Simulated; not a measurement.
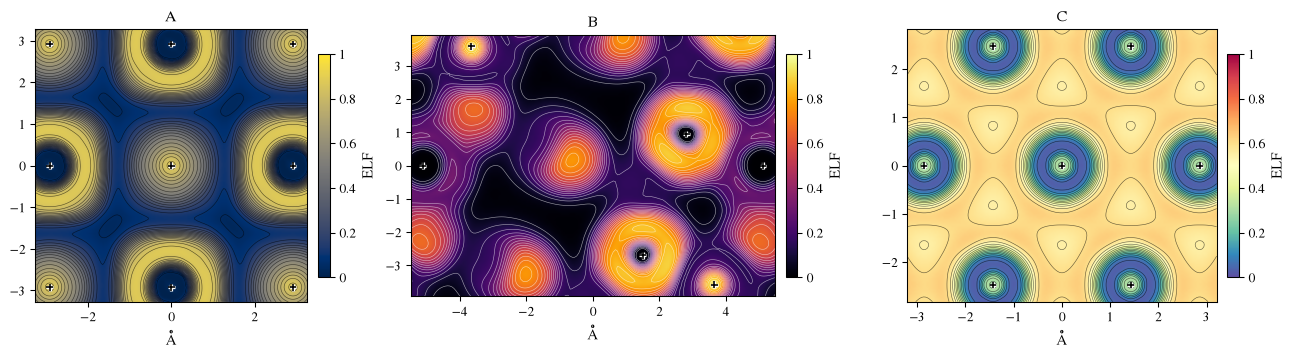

The electron localisation function of 3 systems, each on a plane through atoms (crosses mark nuclei in the plane).

Method: DFT PBE, scalar-relativistic, plane waves, PAW.

System 1: AgBr, the (001) plane of the conventional cell. Space group Fm-3m.

```xyz
8
Lattice="5.8433 0.0000 0.0000 0.0000 5.8433 0.0000 0.0000 0.0000 5.8433" Properties=species:S:1:pos:R:3 pbc="T T T"
Ag    0.0000    0.0000    0.0000
Ag    2.9217    2.9217    0.0000
Ag    2.9217    0.0000    2.9217
Ag    0.0000    2.9217    2.9217
Br    2.9217    0.0000    0.0000
Br    0.0000    2.9217    0.0000
Br    0.0000    0.0000    2.9217
Br    2.9217    2.9217    2.9217
```

System 2: Cu₃SnS₄ (distorted or defective cell), the (111) plane of the calculation cell. Computed without spin polarisation.

System 3: Al, the (111) plane of the conventional cell. Space group Fm-3m; computed without spin polarisation.

### Match each panel to its system.

Panel A is system 1, AgBr: the plane holds Ag and Br. Ag–Br (2.92 Å): the ELF is about 0.20 at the midpoint. Panel B is system 2, Cu₃SnS₄: the plane holds Cu, Sn and S. Cu–S (2.33 Å): the ELF peaks at about 0.90 in the valence shell of S, 0.8 Å from its nucleus, and is about 0.45 at the midpoint. Panel C is system 3, Al: the plane holds Al. Al–Al (2.86 Å): the ELF peaks at about 0.65 between the atoms.

Wall times: PBE cell relaxation (2 runs), 4.2 to 4.7 s each on one thread; PBE relaxation (8 atoms), 94 s on 2 threads. They ran on various Arm Neoverse and Intel Xeon processors. Launch command of the longest: `dft run input.yaml --threads 2 --pin off --max-ram 5120MiB --backend cpu --events-out ev --progress --plain --runs-dir out`. This isn't a like-for-like benchmark. The hosts were shared, so the times are rough. The program was a development build.
